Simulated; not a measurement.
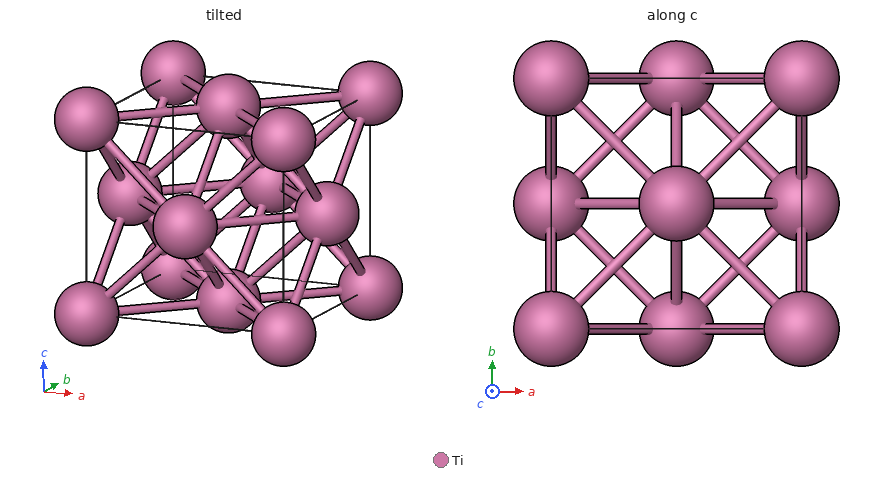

Figure: ball-and-stick view slightly off an axis and along the c axis. The edges of the drawn cell (a repeat of the simulation cell) are marked.

Ti, a = 4.18 Å, b = 4.18 Å, c = 3.89 Å, α = 90.10°, β = 90.00°, γ = 90.00°.

Results below were computed with an electronic-structure code, DFT PBEsol, scalar-relativistic, plane waves, PAW; the settings were a 420 eV plane-wave basis, k-points about 0.22 Å⁻¹ apart, Gaussian smearing of 0.1 eV, no spin polarisation.

> Predict the gap.

A metal: bands cross the Fermi level.

> What is the computed pressure?

The computed pressure is -1.8 GPa (stretched: it would shrink). The stress isn't hydrostatic: its largest component is 2.6 GPa in size.

Its origin is a structure as deposited in the Crystallography Open Database. The cell was then strained or its atoms displaced on purpose. It went into a calculation with the program.

The PBEsol single point behind this took 3.8 s (wall time) on one thread (processor not recorded). The program was a development build.
